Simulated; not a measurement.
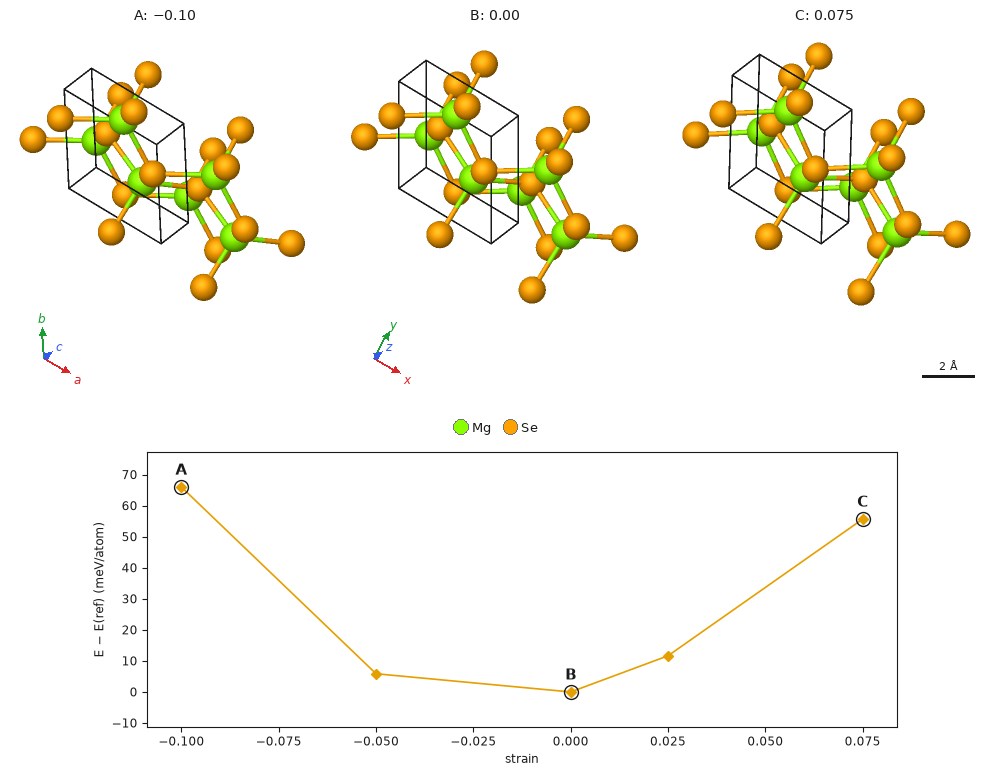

A scan of solid MgSe (P6_3mc): the cell is strained along y alone, with the atoms kept at their fractional coordinates. x, y and z are the Cartesian axes of the input. The lettered frames are marked on the plot. A ball-and-stick model of the cell of the calculation, repeated 2 × 1 × 1 with one cell outlined, seen along the c axis, with a slight tilt.

These are results of DFT LDA, scalar-relativistic, plane waves, PAW, not measurements. (plane-wave cutoff 420 eV; k-point mesh 9 × 9 × 4; occupations gaussian; smearing width 0.05 eV; no spin polarisation). Energies (free energies at the smearing named) are counted from the cell as listed in its source, which wasn't relaxed.

**What does the scan show?**

The lowest computed point lies at the strain 0.00 (0.0 meV/atom). The unrelaxed reference is under a pressure of −1.8 GPa, which tilts the curve. The distortion takes the space group from P6_3mc to Cmc2_1. At the strain −0.10 the cell of the drawing goes b 4.221 → 3.909 Å, γ 120.0° → 122.7°.

Timing: 5 of the runs behind this (LDA single point; inputs of 4 atoms) took 16 to 34 s of wall time each (median 32 s), on one thread (processor not recorded). The program was a development build.
